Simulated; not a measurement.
**AgSbTe2: one crystal by all-electron and frozen-core methods**

The same cell of AgSbTe2 is computed with full-potential LAPW, PAW with frozen cores and all-electron PAW on datasets made for the crystal, to set the results side by side.

Method: DFT PBE, scalar-relativistic.

## 1. The starting structure

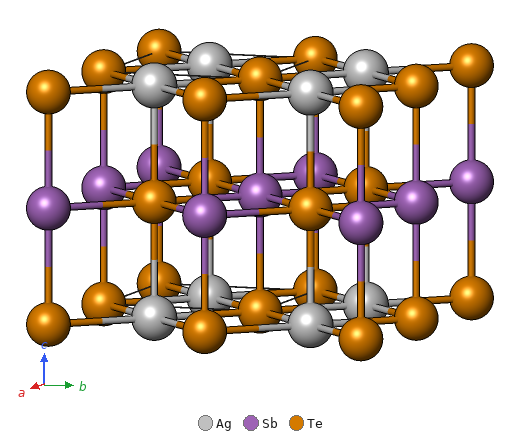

Start, viewed slightly off an axis; silver light grey, antimony purple, tellurium orange. 2×2×1 cells are drawn. Atoms on the faces are drawn again on the opposite ones.

Structure file:

```xyz
4
Lattice="4.2898 0.0000 0.0000 0.0000 4.2898 0.0000 0.0000 0.0000 6.0667" Properties=species:S:1:pos:R:3 pbc="T T T"
Ag    2.1449    2.1449    0.0000
Sb    0.0000    0.0000    3.0333
Te    0.0000    0.0000    0.0000
Te    2.1449    2.1449    3.0333
```

The structure is an experimental refinement, used without relaxation.

Atoms are numbered in the order of the input: Ag1, Sb2, Te3, Te4.

## 2. Full-potential LAPW

Input file input.yaml:

```yaml
crystal:
  lattice:
    - [4.2898, 0.0, 0.0]
    - [0.0, 4.2898, 0.0]
    - [0.0, 0.0, 6.0667]
  atoms:
    - { symbol: Ag, position: [0.5, 0.5, 0.0] }
    - { symbol: Sb, position: [0.0, 0.0, 0.5] }
    - { symbol: Te, position: [0.0, 0.0, 0.0] }
    - { symbol: Te, position: [0.5, 0.5, 0.5] }
kpoints:
  mp_grid: { grid: [8, 8, 6] }
  band_path:
    path:
      - [0.0, 0.0, 0.0]
      - [0.0, 0.5, 0.0]
      - [0.5, 0.5, 0.0]
      - [0.0, 0.0, 0.0]
      - [0.0, 0.0, 0.5]
      - [0.0, 0.5, 0.5]
      - [0.5, 0.5, 0.5]
      - [0.0, 0.0, 0.5]
      - [0.0, 0.5, 0.0]
    npoints: 8
scf:
  occupations: { method: fermi_dirac, width: 0.03 }
hamiltonian:
  xc: pbe
  pseudopotentials: { kind: all_electron, lapw: { basis_error: 0.0005 } }
output:
  forces: true
  stress: true
  eigenvalues: true
  populations: true
  dos: { projected: true, de: 0.2, e_range: [-14, 8] }
```

What it wrote:

```text
Ag: projections on atomic orbitals take those of the free atom 1s2 2s2 2p6 3s2 3p6 3d10 4s2 4p6 4d10 5s1, of charge +0.00 (hamiltonian.pseudopotentials.projection_atoms)
Sb: projections on atomic orbitals take those of the free atom 1s2 2s2 2p6 3s2 3p6 3d10 4s2 4p6 4d10 5s2 5p3, of charge +0.00 (hamiltonian.pseudopotentials.projection_atoms)
Te: projections on atomic orbitals take those of the free atom 1s2 2s2 2p6 3s2 3p6 3d10 4s2 4p6 4d10 5s2 5p4, of charge +0.00 (hamiltonian.pseudopotentials.projection_atoms)
LAPW: plane waves up to 7.678 Å⁻¹, error target 5.0e-4 eV per atom; small_component_spin mean_spin; Ag in spheres of 1.535 Å, 19 of its electrons in bands, Dirac shells []; Sb in spheres of 1.535 Å, 23 of its electrons in bands, Dirac shells []; Te in spheres of 1.499 Å, 24 of its electrons in bands, Dirac shells []
Engine: dft
Pseudopotentials: kind: all_electron
Pseudopotential: Ag, LAPW, valence charge 19, Koelling and Harmon's equation, gaussian nucleus
Pseudopotential: Sb, LAPW, valence charge 23, Koelling and Harmon's equation, gaussian nucleus
Pseudopotential: Te, LAPW, valence charge 24, Koelling and Harmon's equation, gaussian nucleus
Functional definition: PBE
  parameter kappa = 0.804
  parameter beta = 0.06672455060314922
  exchange = pbe_x(kappa = kappa, mu = beta*pi^2/3)
  correlation = pbe_c(beta = beta)
Crystal: 4 atoms, lattice volume = 111.642 Å³
Basis set: ecut = 224.59715865487223 eV, 855 PW (Γ), exchange–correlation at level 2
Bands: 54, of which v1, the nominal top of the filled ones, is band 45 counted from 1 (44 counted from 0)
Symmetry: 16 space group operations
Space group: P4/mmm (ITA 123), of the structure as read, at distance tolerance 4.8e-5 Å
k-points: 60 of 384
Non-local potential: Ag, projectors of the file, none
Non-local potential: Sb, projectors of the file, none
Non-local potential: Te, projectors of the file, none
Initial density: superposition of atomic densities (chi_scale 0.1, normalization cell, long waves kept (reshape's long-wave potential 0.01 eV rms))
Initial wavefunctions: plane waves of lowest kinetic energy (no species holds an atomic orbital)
Functional: x = pbe(κ = 0.804, μ = 0.2195149727645171), c = pbe(β = 0.06672455060314922)
iter 1 solved again at ethr=4.66e-4 eV; its pass at ethr=1.00e-1 eV (dr2=4.19e-1 eV) is discarded
SCF iter   1: F=—  HF=-690793.562375 eV  |F-HF|=—  |Δ(HF+E_count)|=         —  Δρ=1.33e-2  dr2=4.20e-1  ethr=4.66e-4  ⟨swp⟩=3.0  Hψ=20820  notcnv=0
preconditioner: auto → LDOS  [metal: Δε(μ)=0.021 eV  Ē_g=9.204 eV  σ=0.030 eV  W_gap=0.17  n_scr=36 (ndim 8)  ℏωp=18.6 eV  f_vac=0.028  D(μ)=1.90/eV (n_scr^D=6)  β→1.0]
SCF iter   2: F=—  HF=-690793.365853 eV  |F-HF|=—  |Δ(HF+E_count)|=   1.97e-1  Δρ=4.33e-3  dr2=7.80e-2  ethr=4.66e-4  ⟨swp⟩=3.0  Hψ=10404  notcnv=0  defer=1
SCF iter   3: F=—  HF=-690793.333627 eV  |F-HF|=—  |Δ(HF+E_count)|=   3.22e-2  Δρ=1.51e-3  dr2=1.41e-2  ethr=8.66e-5  ⟨swp⟩=3.0  Hψ=10274  notcnv=0
iter 4 solved again at ethr=6.93e-7 eV; its pass at ethr=1.56e-5 eV (dr2=6.24e-4 eV) is discarded
SCF iter   4: F=—  HF=-690793.324455 eV  |F-HF|=—  |Δ(HF+E_count)|=         —  Δρ=3.43e-4  dr2=6.21e-4  ethr=6.93e-7  ⟨swp⟩=2.0  Hψ=16328  notcnv=0
the basis was enlarged: its passes take 164.0 KiB over the memory plan, 1 of 1 planned eigensolver slots
SCF iter   5: F=—  HF=-690793.323974 eV  |F-HF|=—  |Δ(HF+E_count)|=   4.81e-4  Δρ=6.28e-5  dr2=5.80e-6  ethr=6.90e-7  ⟨swp⟩=2.1  Hψ=9570  notcnv=0
SCF iter   6: F=—  HF=-690793.323965 eV  |F-HF|=—  |Δ(HF+E_count)|=   8.79e-6  Δρ=1.90e-5  dr2=3.95e-7  ethr=6.45e-9  ⟨swp⟩=3.0  Hψ=9965  notcnv=0
SCF iter   7: F=-690793.323966 eV  HF=-690793.323966 eV  |F-HF|=3.34e-8  |Δ(HF+E_count)|=   6.40e-7  Δρ=5.28e-6  dr2=2.93e-8  ethr=4.38e-10  ⟨swp⟩=3.0  Hψ=10191  notcnv=0
SCF 1 converged in 7 iterations: F = -690793.323966 eV  dr2 = 2.93e-8
NSCF: frozen V_eff on 65 k-points
SCF converged after 7 iterations
Free energy (F): -690793.323966 eV
Harris-Foulkes:  -690793.323966 eV  (|F-HF|=3.34e-8)
Internal energy: -690793.319298 eV  (E = F + TS)
E sigma→0 (E₀):  -690793.321632 eV
Entropy (-TS):   -0.004668 eV (-1.167 meV/atom)
Fermi energy:    12.818013 eV
--- Per-component energies (eV) ---
  E_band       = -3354.152664
  E_kinetic    = 727631.251536
  E_xc         = -18293.034294
  E_electrostatic = -1400131.536540  (all electrons and nuclei)
  E_smearing   = -0.004668  (= −TS)
  E_closure    = 0.000000  (closes the sum)
  E_atoms      = -690780.120604  (free atoms, spherical and without spin; not in F)
  Σ components = -690793.323966   (vs F -690793.323966, Δ=0.00e0)
  Basis errors (estimates in eV, not in F): energy 1.7e-4 per atom: plane waves 1.6e-4 (8.4e-5 summed), levels above the bands 2.9e-109, relativity 1.6e-8, radial functions 1.4e-5, core shells 8.4e-8; eigenvalues (radial functions only) 8.3e-7; not estimated: angular momenta, meshes, grids; target (lapw.basis_error) 5.0e-4; muffin-tin radii Ag 1.535 Å, Sb 1.535 Å, Te 1.499 Å
--- Forces (eV/Å), atoms counted from 1 ---
  atom   1  Ag     0.00000000     0.00000000     0.00000000
  atom   2  Sb    -0.00000000     0.00000000     0.00000000
  atom   3  Te     0.00000000    -0.00000000     0.00000000
  atom   4  Te     0.00000000    -0.00000000     0.00000000
  max |Σ_I F_I| component: 3.80e-30 eV/Å
--- Stress (GPa, compression-positive) ---
        1.505037       0.000000       0.000000
        0.000000       1.505037       0.000000
        0.000000       0.000000       1.449133
  P = ⅓ Tr σ = 1.4864 GPa (14.864 kbar)
--- Band table (eV; the first three rows and the last of 60) ---
  k-point 0: bands = ["-146.9557", "-146.4732", "-131.8028", "-97.0209", "-97.0209", "-96.9432", "-96.5556", "-96.4884", "-96.4884", "-84.7840", "-84.7840", "-84.7518", "-78.6502", "-42.1497", "-42.1389", "-42.1389", "-24.3754", "-24.3721", "-24.3003", "-24.3003", "-24.2820", "-23.8795", "-23.8546", "-23.8546", "-23.7967", "-23.7954", "-16.5999", "-16.5998", "-16.5660", "-16.5648", "-16.5648", "-0.3061", "1.9520", "5.8351", "7.3724", "8.7646", "8.8738", "8.9797", "8.9797", "9.0310", "9.0310", "9.1331", "11.5211", "11.8965", "11.8965", "13.7245", "15.5781", "16.4222", "16.4222", "17.2235", "18.8355", "18.8355", "19.7535", "20.4878"]
  k-point 1: bands = ["-146.9557", "-146.4732", "-131.8028", "-97.0209", "-97.0209", "-96.9432", "-96.5556", "-96.4884", "-96.4884", "-84.7840", "-84.7840", "-84.7518", "-78.6502", "-42.1497", "-42.1389", "-42.1389", "-24.3754", "-24.3721", "-24.3003", "-24.3003", "-24.2819", "-23.8793", "-23.8545", "-23.8545", "-23.7967", "-23.7954", "-16.5999", "-16.5998", "-16.5662", "-16.5648", "-16.5648", "-0.2458", "1.8341", "5.6158", "7.8126", "8.7655", "8.7926", "8.7926", "8.8738", "9.1220", "9.2746", "9.2746", "11.4117", "11.7917", "11.7917", "14.3329", "15.6021", "16.0762", "16.3883", "16.3883", "19.1368", "19.1638", "19.1638", "20.4932"]
  k-point 2: bands = ["-146.9557", "-146.4732", "-131.8028", "-97.0209", "-97.0209", "-96.9432", "-96.5556", "-96.4884", "-96.4884", "-84.7840", "-84.7840", "-84.7518", "-78.6502", "-42.1498", "-42.1389", "-42.1389", "-24.3754", "-24.3721", "-24.3003", "-24.3003", "-24.2818", "-23.8791", "-23.8545", "-23.8545", "-23.7967", "-23.7954", "-16.5999", "-16.5998", "-16.5667", "-16.5649", "-16.5649", "-0.1029", "1.5747", "5.4085", "7.9905", "8.6606", "8.6606", "8.7674", "8.8740", "9.5384", "9.5384", "9.8747", "11.3244", "11.5654", "11.5654", "13.9920", "15.6543", "15.8405", "16.3599", "16.3599", "18.5649", "19.8352", "19.8352", "20.0388"]
  k-point 59: bands = ["-146.9557", "-146.4732", "-131.8028", "-97.0209", "-97.0209", "-96.9432", "-96.5556", "-96.4884", "-96.4884", "-84.7840", "-84.7840", "-84.7518", "-78.6502", "-42.1497", "-42.1392", "-42.1392", "-24.3759", "-24.3695", "-24.3006", "-24.3006", "-24.2808", "-23.8782", "-23.8548", "-23.8548", "-23.7973", "-23.7931", "-16.6067", "-16.5932", "-16.5658", "-16.5658", "-16.5629", "1.7688", "2.0036", "3.4385", "7.0954", "7.0954", "8.1693", "9.1240", "9.1240", "9.1664", "9.3158", "9.5879", "9.5879", "10.4267", "12.2807", "12.9434", "16.0593", "18.1577", "18.1577", "18.2023", "18.2023", "18.2866", "20.0774", "20.0774"]
--- Löwdin populations: 4 sites ---
  site symbol       q [e]
     0     Ag     46.5398
     1     Sb     50.8219
     2     Te     52.3227
     3     Te     52.0923
  spilling = 0.001105 (of n_electrons = 202.000000)
```

Run time: 30 s. Hardware: 1 thread, shared host.

Result: pressure 1.49 GPa; no gap.

At the corners of the path (eV, zero at the Fermi level):

| point | band 42 | band 43 | band 44 | band 45 | band 46 | band 47 | band 48 |
| --- | --- | --- | --- | --- | --- | --- | --- |
| Γ | -3.68 | -1.30 | -0.92 | -0.92 | 0.91 | 2.76 | 3.60 |
| X | -2.84 | -1.82 | -1.01 | -0.87 | -0.31 | 1.10 | 4.49 |
| M | -3.42 | -2.59 | -2.59 | -2.35 | 0.16 | 3.33 | 3.33 |
| Γ | -3.68 | -1.30 | -0.92 | -0.92 | 0.91 | 2.76 | 3.60 |
| Z | -2.08 | -1.38 | -1.38 | -1.30 | -0.21 | 2.86 | 3.54 |
| R | -1.57 | -0.76 | -0.48 | -0.43 | 0.30 | 0.37 | 0.45 |
| A | -3.23 | -3.23 | -2.39 | -0.54 | 0.13 | 3.24 | 5.34 |
| Z | -2.08 | -1.38 | -1.38 | -1.30 | -0.21 | 2.86 | 3.54 |
| X | -2.84 | -1.82 | -1.01 | -0.87 | -0.31 | 1.10 | 4.49 |

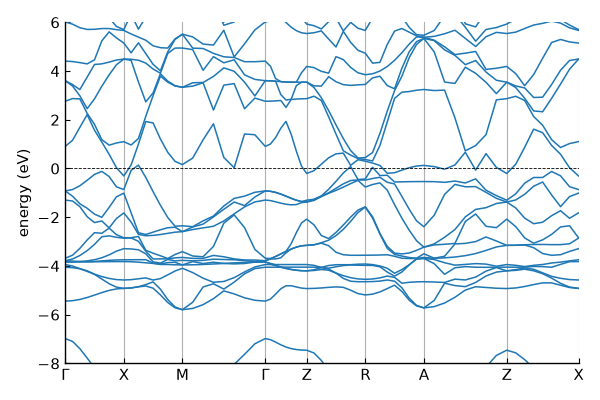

Bands along the path, counted from its Fermi level.

States per cell in windows of 1 eV (zero at the Fermi level; grid of 0.20 eV, so sharp peaks spill over the borders):

| from | to | total | Te 5p | Ag 4d | Sb 5p |
| --- | --- | --- | --- | --- | --- |
| -10 | -9 | 0.67 | 0.14 | 0.00 | 0.02 |
| -9 | -8 | 1.08 | 0.16 | 0.01 | 0.03 |
| -8 | -7 | 0.24 | 0.03 | 0.00 | 0.01 |
| -7 | -6 | 0.00 | 0.00 | 0.00 | 0.00 |
| -6 | -5 | 0.59 | 0.30 | 0.05 | 0.22 |
| -5 | -4 | 5.76 | 1.83 | 3.03 | 0.62 |
| -4 | -3 | 7.79 | 1.23 | 5.79 | 0.49 |
| -3 | -2 | 2.74 | 1.54 | 0.47 | 0.45 |
| -2 | -1 | 2.68 | 1.78 | 0.24 | 0.35 |
| -1 | 0 | 2.39 | 1.56 | 0.23 | 0.39 |
| 0 | 1 | 1.32 | 0.51 | 0.05 | 0.56 |
| 1 | 2 | 1.64 | 0.58 | 0.02 | 0.63 |
| 2 | 3 | 1.34 | 0.43 | 0.01 | 0.42 |
| 3 | 4 | 2.92 | 0.79 | 0.01 | 0.69 |
| 4 | 5 | 2.32 | 0.41 | 0.00 | 0.41 |

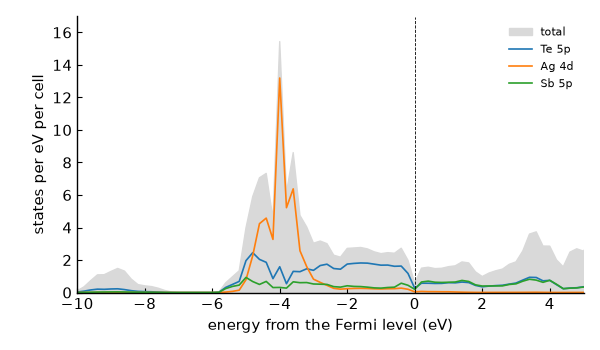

Density of states, total and projected.

## 3. PAW with frozen cores

input.yaml: that of step 2 with these lines changed.

```diff
@@ -28,3 +28,3 @@
   xc: pbe
-  pseudopotentials: { kind: all_electron, lapw: { basis_error: 0.0005 } }
+  pseudopotentials: { kind: paw }
 output:
@@ -33,3 +33,5 @@
   eigenvalues: true
+  efg: { contact_densities: true }
   populations: true
+  bader: true
   dos: { projected: true, de: 0.2, e_range: [-14, 8] }
```

What it wrote, shortened:

```text
Ag, Sb, Te: output.efg is read without spin–orbit coupling, which moves field gradients at and beside such atoms by some per cent and up to a factor of two; PAW files take it under magnetization.noncollinear and magnetization.spin_orbit
[...]
Pseudopotentials: kind: paw
Pseudopotential: Ag, paw, valence charge 19, recommended cutoff 420 eV (normal)
Pseudopotential: Sb, paw, valence charge 15, recommended cutoff 420 eV (normal)
Pseudopotential: Te, paw, valence charge 16, recommended cutoff 420 eV (normal)
[... 1 set-up line as earlier in the session ...]
[...]
Crystal: 4 atoms, lattice volume = 111.642 Å³
Basis set: ecut = 420 eV, 2173 PW (Γ), exchange–correlation on 60×60×90 points (8 copies of the dense FFT grid, shifted against one another)
Bands: 40, of which v1, the nominal top of the filled ones, is band 33 counted from 1 (32 counted from 0)
[... 1 set-up line as earlier in the session ...]
[...]
  atom   2  Sb V_zz =    -7.567157   η = 0.0000   by run symmetry: allowed
            electrostatic potential = -8409.781099 V   contact ρ = 1350147.231784 e/Å³
  atom   3  Te V_zz =   +21.836422   η = 0.0000   by run symmetry: allowed
            electrostatic potential = -8649.772657 V   contact ρ = 1468753.421848 e/Å³
  atom   4  Te V_zz =   -25.540316   η = 0.0000   by run symmetry: allowed
            electrostatic potential = -8649.321659 V   contact ρ = 1468760.868738 e/Å³
--- Band table (eV; the first three rows and the last of 60) ---
[...]
--- Löwdin populations: 4 sites ---
  site symbol       q [e]
     0     Ag     18.5471
     1     Sb     14.8099
     2     Te     16.3173
     3     Te     16.0973
  spilling = 0.003462 (of n_electrons = 66.000000)
--- Bader charges: 4 sites ---
  site symbol  charge [e]  shift [e]
     0     Ag      0.1525     0.0000
     1     Sb      0.4040     0.0000
     2     Te     -0.2868     0.0000
     3     Te     -0.2696     0.0000
  estimated error of the sums over rays = 4.1e-4 e
```

Wall time 20 s (1 thread, shared host).

This run gives: pressure 1.48 GPa; no gap; Vzz Ag1 0.63 (η = 0.00), Sb2 -7.57 (η = 0.00), Te3 21.84 (η = 0.00), Te4 -25.54 (η = 0.00) (10²¹ V/m²).

| atom | Bader charge (e) | basin volume (Å³) |
| --- | --- | --- |
| Ag1 | +0.15 | 21.94 |
| Sb2 | +0.40 | 25.90 |
| Te3 | -0.29 | 32.54 |
| Te4 | -0.27 | 31.27 |

## 4. All-electron PAW on datasets made for the crystal

input.yaml: that of step 3 with these lines changed.

```diff
@@ -28,3 +28,3 @@
   xc: pbe
-  pseudopotentials: { kind: paw }
+  pseudopotentials: { kind: all_electron, datasets: crystal }
 output:
@@ -34,4 +34 @@
   efg: { contact_densities: true }
-  populations: true
-  bader: true
-  dos: { projected: true, de: 0.2, e_range: [-14, 8] }
```

What it wrote, shortened:

```text
[...]
band count auto-derived: 20 (N_el = 28.0; filled up to band 14; 18 by the electrons, moments and atoms)
Ag, Sb, Te: output.efg is read without spin–orbit coupling, which moves field gradients at and beside such atoms by some per cent and up to a factor of two; PAW files take it under magnetization.noncollinear and magnetization.spin_orbit
[...]
[... 1 set-up line as earlier in the session ...]
Pseudopotential: Ag, paw, valence charge 19, recommended cutoff 240 eV (normal), Koelling and Harmon's equation, gaussian nucleus
Pseudopotential: Sb, paw, valence charge 15, recommended cutoff 240 eV (normal), Koelling and Harmon's equation, gaussian nucleus
Pseudopotential: Te, paw, valence charge 16, recommended cutoff 240 eV (normal), Koelling and Harmon's equation, gaussian nucleus
[... 1 set-up line as earlier in the session ...]
[...]
Crystal: 4 atoms, lattice volume = 111.642 Å³
[...]
--- PAW observables at the nuclei: V_zz in 10²¹ V/m², potentials from the cell's mean, atoms counted from 1 ---
  atom   1  Ag V_zz =    +0.632449   η = 0.0000   by run symmetry: allowed
            electrostatic potential = -7477.580528 V   contact ρ = 948388.102246 e/Å³
  atom   2  Sb V_zz =    -7.667451   η = -0.0000   by run symmetry: allowed
            electrostatic potential = -8409.739304 V   contact ρ = 1350032.182812 e/Å³
  atom   3  Te V_zz =   +21.806839   η = 0.0000   by run symmetry: allowed
            electrostatic potential = -8649.761491 V   contact ρ = 1468594.684809 e/Å³
  atom   4  Te V_zz =   -25.484601   η = 0.0000   by run symmetry: allowed
            electrostatic potential = -8649.298010 V   contact ρ = 1468602.102010 e/Å³
--- Band table (eV; the first three rows and the last of 60) ---
  k-point 0: bands = ["-0.3061", "1.9520", "5.8351", "7.3724", "8.7645", "8.8738", "8.9797", "8.9797", "9.0310", "9.0310", "9.1332", "11.5211", "11.8965", "11.8965", "13.7246", "15.5782", "16.4223", "16.4223"]
[...]
```

It took 17 s on 1 thread, shared host.

Read from it: pressure 1.49 GPa; no gap; Vzz Ag1 0.63 (η = 0.00), Sb2 -7.67 (η = 0.00), Te3 21.81 (η = 0.00), Te4 -25.48 (η = 0.00) (10²¹ V/m²).

| atom | contact density (e/Å³) |
| --- | --- |
| Ag1 | 948388.1 |
| Sb2 | 1350032 |
| Te3 | 1468595 |
| Te4 | 1468602 |

## 5. Comparison

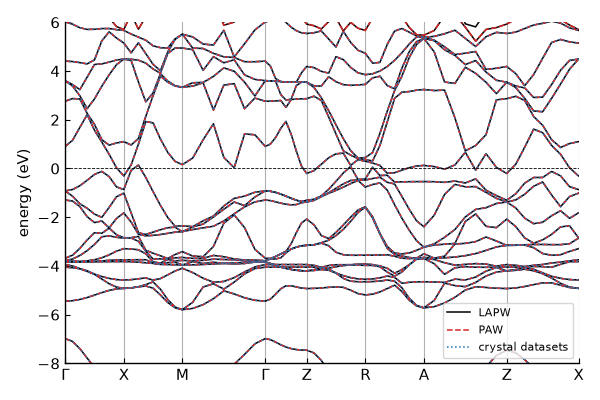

Bands of 3 runs (LAPW; PAW; crystal datasets) drawn together, counted from each run's Fermi level.

```
          method  pressure (GPa)  Vzz Ag1 (10²¹ V/m²)  Vzz Sb2 (10²¹ V/m²)  Vzz Te3 (10²¹ V/m²)  SCF cycles, all passes
            LAPW            1.49                    –                    –                    –                       7
             PAW            1.48                 0.63                -7.57                21.84                       6
crystal datasets            1.49                 0.63                -7.67                21.81                      11
```

## 6. What came out

| quantity | value |
| --- | --- |
| pressure | LAPW 1.49, PAW 1.48, crystal datasets 1.49 GPa |
| gap (LAPW) | none |
| Bader charges (PAW) | Ag1 +0.15, Sb2 +0.40, Te3 -0.29, Te4 -0.27 e |

In words: The pressure of 1.5 GPa pushes the cell to expand, with the atoms held in place. Bands reach the Fermi level, so no gap opens at this level of theory, which can close a small real gap. Spin-orbit coupling is left out of this run, though the cell holds Te; it can open or close small gaps. Within 0.3 eV of the Fermi level the largest projected share is Te 5p (51 %). The projection holds only the free atom's occupied shells (Ag 5s, Ag 4d, Sb 5s, Sb 5p, Te 5s, Te 5p in this range). The field gradient at Te4, the largest by crystal datasets, is -25.54 by PAW and -25.48 by crystal datasets (10²¹ V/m²), within 5 %. No spin–orbit coupling: at heavy atoms the gradients can be off by tens of per cent for that reason. In pressure, PAW differs from LAPW by -0.01 GPa.
